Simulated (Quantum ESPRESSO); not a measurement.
# BaS (Fm-3m) in Quantum ESPRESSO: a series of runs

Runs on BaS. Level: r2SCAN-X. Tasks: single point.

Everything below comes from runs of Quantum ESPRESSO 7.5. Logs are shortened: lines on timing, memory, paths and dates and some standing lists are left out, and cuts for length are marked.

## 1. The structure

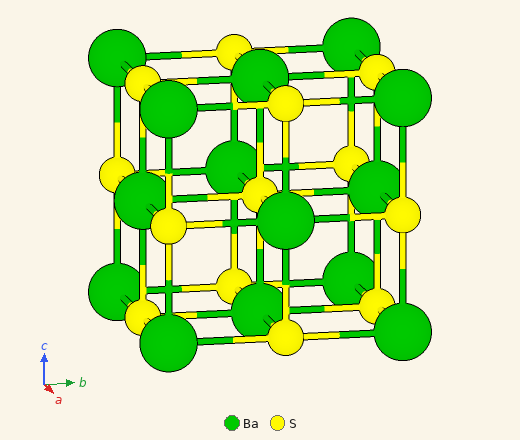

The structure, seen slightly off an axis (barium green, sulfur yellow).

## 2. Single point, r2SCAN-X

The input, pw.in:

```
&CONTROL
  calculation = 'scf'
  prefix = 'pwscf'
  outdir = './tmp'
  pseudo_dir = './pseudo'
  tprnfor = .true.
  disk_io = 'nowf'
/
&SYSTEM
  ibrav = 0
  nat = 2
  ntyp = 2
  ecutwfc = 52
  nbnd = 12
  input_dft = 'XC-005I-000I-000I-000I-497L-498L'
  occupations = 'fixed'
  nqx1 = 2
  nqx2 = 2
  nqx3 = 2
  ecutfock = 104
  exx_fraction = 0.15
  nosym = .true.
/
&ELECTRONS
  conv_thr = 1d-07
  electron_maxstep = 120
  mixing_beta = 0.5
  adaptive_thr = .true.
/
ATOMIC_SPECIES
Ba   137.3270 Ba_ONCV_PBE-1.2.upf
S     32.0600 S_ONCV_PBE-1.2.upf
CELL_PARAMETERS angstrom
   0.0000000000    3.1937500000    3.1937500000
   3.1937500000    0.0000000000    3.1937500000
   3.1937500000    3.1937500000    0.0000000000
ATOMIC_POSITIONS crystal
Ba     0.0000000000    0.0000000000    0.0000000000
S      0.5000000000    0.5000000000    0.5000000000
K_POINTS automatic
2 2 2 0 0 0
```

Potentials or basis: SG15 PBE 1.2.

Command:

```sh
$ OMP_NUM_THREADS=1 mpirun -n 2 pw.x -in pw.in > pw.out
```

pw.out:

```text
This program is part of the open-source Quantum ESPRESSO suite
     for quantum simulation of materials; please cite
         "P. Giannozzi et al., J. Phys.:Condens. Matter 21 395502 (2009);
         "P. Giannozzi et al., J. Phys.:Condens. Matter 29 465901 (2017);
         "P. Giannozzi et al., J. Chem. Phys. 152 154105 (2020);
     in publications or presentations arising from this work. More details at

     Message from routine matching_shortIDs:
     WARNING: an LDA/GGA functional has been found, but Libxc GGA/mGGA functionals already include the LDA/GGA terms.

     IMPORTANT: XC functional enforced from input :
     Exchange-correlation= XC-005I-000I-000I-000I-497L-498L
                           (   5   0   0   0   0 497 498)
     EXX-fraction              =        1.00
     Any further DFT definition will be discarded
     Please, verify this is what you really want

     EXX fraction changed:   0.15

     Subspace diagonalization in iterative solution of the eigenvalue problem:
     a serial algorithm will be used

     EXX: q-point mesh:     2    2    2
     EXX: setup a grid of 8 q-points centered on each k-point
     (k+q)-points:
   0.0000000   0.0000000   0.0000000         1    1
  -0.3535534  -0.3535534   0.3535534         2    1
  -0.3535534   0.3535534  -0.3535534         3    1
  -0.7071068  -0.0000000   0.0000000         4    1
   0.3535534  -0.3535534  -0.3535534         5    1
  -0.0000000  -0.7071068   0.0000000         6    1
   0.0000000  -0.0000000  -0.7071068         7    1
  -0.3535534  -0.3535534  -0.3535534         8    1

     --------------------
     sticks:   dense  smooth     PW     G-vecs:    dense   smooth      PW
     Min         519     519    150                11108    11108    1738
     Max         520     520    151                11111    11111    1741
     Sum        1039    1039    301                22219    22219    3479

     Using Slab Decomposition

     bravais-lattice index     =            0
     lattice parameter (alat)  =       8.5352  a.u.
     unit-cell volume          =     439.6725 (a.u.)^3
     number of atoms/cell      =            2
     number of atomic types    =            2
     number of electrons       =        16.00
     number of Kohn-Sham states=           12
     kinetic-energy cutoff     =      52.0000  Ry
     charge density cutoff     =     208.0000  Ry
     cutoff for Fock operator  =     104.0000  Ry
     scf convergence threshold =      1.0E-07
     mixing beta               =       0.5000
     number of iterations used =            8  plain     mixing
     Exchange-correlation= XC-005I-000I-000I-000I-497L-498L
                           (   5   0   0   0   0 497 498)
     EXX-fraction              =        0.15

     celldm(1)=   8.535221  celldm(2)=   0.000000  celldm(3)=   0.000000
     celldm(4)=   0.000000  celldm(5)=   0.000000  celldm(6)=   0.000000

     crystal axes: (cart. coord. in units of alat)
               a(1) = (   0.000000   0.707107   0.707107 )
               a(2) = (   0.707107   0.000000   0.707107 )
               a(3) = (   0.707107   0.707107   0.000000 )

     reciprocal axes: (cart. coord. in units 2 pi/alat)
               b(1) = ( -0.707107  0.707107  0.707107 )
               b(2) = (  0.707107 -0.707107  0.707107 )
               b(3) = (  0.707107  0.707107 -0.707107 )

     PseudoPot. # 1 for Ba read from file:
     Ba_ONCV_PBE-1.2.upf
     Pseudo is Norm-conserving, Zval = 10.0
     Generated using ONCVPSP code by D. R. Hamann
     Using radial grid of  602 points,  8 beta functions with:
                l(1) =   0
                l(2) =   0
                l(3) =   1
                l(4) =   1
                l(5) =   2
                l(6) =   2
                l(7) =   3
                l(8) =   3

     PseudoPot. # 2 for S  read from file:
     S_ONCV_PBE-1.2.upf
     Pseudo is Norm-conserving, Zval =  6.0
     Generated using ONCVPSP code by D. R. Hamann
     Using radial grid of  602 points,  4 beta functions with:
                l(1) =   0
                l(2) =   0
                l(3) =   1
                l(4) =   1

     atomic species   valence    mass     pseudopotential
     Ba               10.00   137.32700     Ba( 1.00)
     S                 6.00    32.06000     S ( 1.00)

     No symmetry found

   Cartesian axes

     site n.     atom                  positions (alat units)
         1        Ba     tau(   1) = (   0.0000000   0.0000000   0.0000000  )
         2        S      tau(   2) = (   0.7071068   0.7071068   0.7071068  )

     number of k points=     8
                       cart. coord. in units 2pi/alat
        k(    1) = (   0.0000000   0.0000000   0.0000000), wk =   0.2500000
        k(    2) = (  -0.3535534  -0.3535534   0.3535534), wk =   0.2500000
        k(    3) = (  -0.3535534   0.3535534  -0.3535534), wk =   0.2500000
        k(    4) = (  -0.7071068   0.0000000   0.0000000), wk =   0.2500000
        k(    5) = (   0.3535534  -0.3535534  -0.3535534), wk =   0.2500000
        k(    6) = (   0.0000000  -0.7071068   0.0000000), wk =   0.2500000
        k(    7) = (   0.0000000   0.0000000  -0.7071068), wk =   0.2500000
        k(    8) = (  -0.3535534  -0.3535534  -0.3535534), wk =   0.2500000

     Dense  grid:    22219 G-vectors     FFT dimensions: (  40,  40,  40)

     WARNING: libxc functional with ID  497 depends
      on external parameters: check the user_guide of
      QE if you need to modify them or to check their
      default values.

     WARNING: libxc functional with ID  498 depends
      on external parameters: check the user_guide of
      QE if you need to modify them or to check their
      default values.
     EXX: ACE will be initialized later

     Initial potential from superposition of free atoms

     starting charge      15.5979, renormalised to      16.0000
     Starting wfcs are random

     Self-consistent Calculation

     iteration #  1     ecut=    52.00 Ry     beta= 0.50
     Davidson diagonalization with overlap
     ethr =  1.00E-02,  avg # of iterations =  9.0

     total energy              =     -82.72528898 Ry
     estimated scf accuracy    <       1.37864909 Ry

     iteration #  2     ecut=    52.00 Ry     beta= 0.50
     Davidson diagonalization with overlap
     ethr =  8.62E-03,  avg # of iterations =  1.9

     total energy              =     -82.82792835 Ry
     estimated scf accuracy    <       0.15082817 Ry

     iteration #  3     ecut=    52.00 Ry     beta= 0.50
     Davidson diagonalization with overlap
     ethr =  9.43E-04,  avg # of iterations =  2.8

     total energy              =     -82.84904909 Ry
     estimated scf accuracy    <       0.01798366 Ry

     iteration #  4     ecut=    52.00 Ry     beta= 0.50
     Davidson diagonalization with overlap
     ethr =  1.12E-04,  avg # of iterations =  7.1

     End of self-consistent calculation

          k = 0.0000 0.0000 0.0000 (  2733 PWs)   bands (ev):
[... 26 lines left out ...]
   -33.7534 -17.6301 -17.5199 -17.5178 -14.5196  -3.6492  -3.4334  -3.4318
     1.2960   3.2579   3.8235   4.5128

          k = 0.0000 0.0000-0.7071 (  2778 PWs)   bands (ev):

   -33.7534 -17.6320 -17.5182 -17.5180 -14.5192  -3.6487  -3.4329  -3.4313
     1.2960   3.2753   3.8080   4.5052

          k =-0.3536-0.3536-0.3536 (  2788 PWs)   bands (ev):

   -33.7593 -17.8483 -17.4561 -17.4542 -14.0659  -4.3393  -4.0343  -4.0320
     3.4803   3.8480   3.8612   5.1682

     highest occupied, lowest unoccupied level (ev):    -3.3402    1.2960

!    total energy              =     -82.85251029 Ry
     estimated scf accuracy    <       0.00036308 Ry

     convergence has been achieved in   4 iterations

     Using ACE for calculation of exact exchange

     EXX grid:     7799 G-vectors     FFT dimensions: (  27,  27,  27)
     ACE projected onto    12 (nbndproj) and applied to    12 (nbnd) bands

     EXX: now go back to refine exchange calculation

     Self-consistent Calculation

     iteration #  1     ecut=    52.00 Ry     beta= 0.50
     Davidson diagonalization with overlap
     ethr =  1.12E-04,  avg # of iterations =  6.1

     total energy              =     -72.16437890 Ry
     estimated scf accuracy    <       0.57577805 Ry

     iteration #  2     ecut=    52.00 Ry     beta= 0.50
     Davidson diagonalization with overlap
     ethr =  3.60E-03,  avg # of iterations =  2.0

     total energy              =     -72.24313091 Ry
     estimated scf accuracy    <       0.01827239 Ry

     iteration #  3     ecut=    52.00 Ry     beta= 0.50
     Davidson diagonalization with overlap
     ethr =  1.14E-04,  avg # of iterations =  2.0

     total energy              =     -72.24465978 Ry
     estimated scf accuracy    <       0.00132422 Ry

     iteration #  4     ecut=    52.00 Ry     beta= 0.50
     Davidson diagonalization with overlap
     ethr =  8.28E-06,  avg # of iterations =  5.0
[... 123 lines left out ...]
     convergence has been achieved in   2 iterations

     Using ACE for calculation of exact exchange
     ACE projected onto    12 (nbndproj) and applied to    12 (nbnd) bands

     total energy              =     -72.26901829 Ry
     Harris-Foulkes estimate   =     -72.26906205 Ry
     est. exchange err (dexx)  =       0.00013301 Ry
     - averaged Fock potential =       3.31462369 Ry
     + Fock energy (ACE)       =      -1.65351527 Ry

     scf convergence threshold =          1.3E-05 Ry

     EXX: now go back to refine exchange calculation

     Self-consistent Calculation

     iteration #  1     ecut=    52.00 Ry     beta= 0.50
     Davidson diagonalization with overlap
     ethr =  1.93E-05,  avg # of iterations =  1.6

     Threshold (ethr) on eigenvalues was too large:
     Diagonalizing with lowered threshold

     Davidson diagonalization with overlap
     ethr =  2.30E-07,  avg # of iterations =  3.1

     total energy              =     -72.26903354 Ry
     estimated scf accuracy    <       0.00004024 Ry

     iteration #  2     ecut=    52.00 Ry     beta= 0.50
     Davidson diagonalization with overlap
     ethr =  2.52E-07,  avg # of iterations =  2.0

     End of self-consistent calculation

          k = 0.0000 0.0000 0.0000 (  2733 PWs)   bands (ev):

   -22.8026  -6.7253  -6.7251  -6.7250  -6.2116   5.0746   5.0746   5.0746
    10.0767  10.3285  10.3285  10.3310

          k =-0.3536-0.3536 0.3536 (  2788 PWs)   bands (ev):

   -22.7520  -8.0803  -6.7538  -6.7536  -4.7515   3.0912   3.9857   3.9857
    11.9430  12.1052  12.9596  12.9599

          k =-0.3536 0.3536-0.3536 (  2788 PWs)   bands (ev):

   -22.7520  -8.0803  -6.7538  -6.7536  -4.7515   3.0912   3.9857   3.9857
    11.9430  12.1053  12.9596  12.9598

          k =-0.7071 0.0000 0.0000 (  2778 PWs)   bands (ev):

   -22.7379  -7.2440  -6.9304  -6.9302  -6.1236   4.5508   4.9460   4.9460
     8.4143  12.6249  12.7159  14.1859
[... 26 lines left out ...]
     convergence has been achieved in   2 iterations

     Using ACE for calculation of exact exchange
     ACE projected onto    12 (nbndproj) and applied to    12 (nbnd) bands

     total energy              =     -72.26904362 Ry
     Harris-Foulkes estimate   =     -72.26904383 Ry
     est. exchange err (dexx)  =       0.00000124 Ry
     - averaged Fock potential =       3.30679642 Ry
     + Fock energy (ACE)       =      -1.65328239 Ry

     scf convergence threshold =          1.2E-07 Ry

     EXX: now go back to refine exchange calculation

     Self-consistent Calculation

     iteration #  1     ecut=    52.00 Ry     beta= 0.50
     Davidson diagonalization with overlap
     ethr =  2.52E-07,  avg # of iterations =  1.6

     Threshold (ethr) on eigenvalues was too large:
     Diagonalizing with lowered threshold

     Davidson diagonalization with overlap
     ethr =  4.18E-09,  avg # of iterations =  4.0

     total energy              =     -72.26904444 Ry
     estimated scf accuracy    <       0.00000068 Ry

     iteration #  2     ecut=    52.00 Ry     beta= 0.50
     Davidson diagonalization with overlap
     ethr =  4.26E-09,  avg # of iterations =  2.0

     End of self-consistent calculation

          k = 0.0000 0.0000 0.0000 (  2733 PWs)   bands (ev):

   -22.8011  -6.7239  -6.7238  -6.7238  -6.2102   5.0760   5.0760   5.0760
    10.0761  10.3282  10.3282  10.3287

          k =-0.3536-0.3536 0.3536 (  2788 PWs)   bands (ev):

   -22.7504  -8.0794  -6.7524  -6.7524  -4.7498   3.0915   3.9866   3.9866
    11.9422  12.1057  12.9600  12.9601

          k =-0.3536 0.3536-0.3536 (  2788 PWs)   bands (ev):

   -22.7504  -8.0793  -6.7524  -6.7524  -4.7498   3.0916   3.9866   3.9866
    11.9422  12.1058  12.9600  12.9601

          k =-0.7071 0.0000 0.0000 (  2778 PWs)   bands (ev):

   -22.7363  -7.2430  -6.9291  -6.9291  -6.1222   4.5518   4.9473   4.9473
     8.4137  12.6249  12.7155  14.1862
[... 11 lines left out ...]
          k = 0.0000 0.0000-0.7071 (  2778 PWs)   bands (ev):

   -22.7363  -7.2430  -6.9291  -6.9291  -6.1222   4.5518   4.9473   4.9473
     8.4137  12.6249  12.7155  14.1864

          k =-0.3536-0.3536-0.3536 (  2788 PWs)   bands (ev):

   -22.7504  -8.0794  -6.7524  -6.7524  -4.7498   3.0915   3.9866   3.9866
    11.9422  12.1057  12.9600  12.9602

     highest occupied, lowest unoccupied level (ev):     5.0760    8.4137

!    total energy              =     -72.26904459 Ry
     estimated scf accuracy    <          8.2E-09 Ry

     convergence has been achieved in   2 iterations

     Using ACE for calculation of exact exchange
     ACE projected onto    12 (nbndproj) and applied to    12 (nbnd) bands

!!   total energy              =     -72.26904464 Ry
     Harris-Foulkes estimate   =     -72.26904464 Ry
     est. exchange err (dexx)  =       0.00000005 Ry
     - averaged Fock potential =       3.30650002 Ry
     + Fock energy (ACE)       =      -1.65321768 Ry

     EXX self-consistency reached

     Forces acting on atoms (cartesian axes, Ry/au):

     atom    1 type  1   force =    -0.00000049    0.00000097   -0.00000190
     atom    2 type  2   force =     0.00000049   -0.00000097    0.00000190

     Total force =     0.000003     Total SCF correction =     0.000003
     SCF correction compared to forces is large: reduce conv_thr to get better values

=------------------------------------------------------------------------------=
   JOB DONE.
=------------------------------------------------------------------------------=
```

Run time: 25 s. Hardware: 2 MPI ranks of Arm Neoverse V2, shared host; peak memory 0.14 GiB.

What came out:

```yaml
Free_energy: -983.2704 eV
Band_gap_on_the_k_mesh: 3.34 eV, indirect (least direct gap 3.47 eV)
```

Levels at points of the mesh, in eV from the valence-band top:
```csv
k point,band 6,band 7,band 8,band 9,band 10,band 11
"(0.00, 0.00, 0.00)",0.00,0.00,0.00,5.00,5.25,5.25
"(0.00, 0.00, -0.50)",-1.98,-1.09,-1.09,6.87,7.03,7.88
"(0.00, -0.50, 0.00)",-1.98,-1.09,-1.09,6.87,7.03,7.88
"(0.00, -0.50, -0.50)",-0.52,-0.13,-0.13,3.34,7.55,7.64
"(-0.50, 0.00, 0.00)",-1.98,-1.09,-1.09,6.87,7.03,7.88
"(-0.50, 0.00, -0.50)",-0.52,-0.13,-0.13,3.34,7.55,7.64
"(-0.50, -0.50, 0.00)",-0.52,-0.13,-0.13,3.34,7.55,7.64
"(-0.50, -0.50, -0.50)",-1.98,-1.09,-1.09,6.87,7.03,7.88
```

Caveat: the k mesh is coarse (spacing up to 0.85 Å⁻¹), so the values aren't converged; the mesh is coarse for exact exchange, which widens gaps; spin-orbit coupling is left out, which moves the levels of the heavy elements. A k mesh can miss the band edges.

## 3. Single point, r2SCAN-X

Edit pw.in of step 2 so:

```diff
@@ -20,3 +20,3 @@
   ecutfock = 104
-  exx_fraction = 0.15
+  exx_fraction = 0.25
   nosym = .true.
```

Potentials or basis: SG15 PBE 1.2.

Command:

```sh
$ OMP_NUM_THREADS=1 mpirun -n 2 pw.x -in pw.in > pw.out
```

Wall time 29 s (2 MPI ranks of Arm Neoverse V2, shared host); peak memory 0.14 GiB.

It converged, with:

| Quantity | Value |
| --- | --- |
| Free energy | -983.1760 eV |
| Band gap on the k mesh | 3.96 eV, indirect (least direct gap 4.09 eV) |

Levels at points of the mesh, in eV from the valence-band top:
| k point | band 6 | band 7 | band 8 | band 9 | band 10 | band 11 |
| --- | --- | --- | --- | --- | --- | --- |
| (0.00, 0.00, 0.00) | 0.00 | 0.00 | 0.00 | 5.62 | 5.92 | 5.92 |
| (0.00, 0.00, -0.50) | -2.03 | -1.12 | -1.12 | 7.50 | 7.72 | 8.62 |
| (0.00, -0.50, 0.00) | -2.03 | -1.12 | -1.12 | 7.50 | 7.72 | 8.62 |
| (0.00, -0.50, -0.50) | -0.54 | -0.13 | -0.13 | 3.96 | 8.25 | 8.32 |
| (-0.50, 0.00, 0.00) | -2.03 | -1.12 | -1.12 | 7.50 | 7.72 | 8.62 |
| (-0.50, 0.00, -0.50) | -0.54 | -0.13 | -0.13 | 3.96 | 8.25 | 8.32 |
| (-0.50, -0.50, 0.00) | -0.54 | -0.13 | -0.13 | 3.96 | 8.25 | 8.32 |
| (-0.50, -0.50, -0.50) | -2.03 | -1.12 | -1.12 | 7.50 | 7.72 | 8.62 |

Caveat: the k mesh is coarse (spacing up to 0.85 Å⁻¹), so the values aren't converged; the mesh is coarse for exact exchange, which widens gaps; spin-orbit coupling is left out, which moves the levels of the heavy elements.

[end of part 1 of 3]
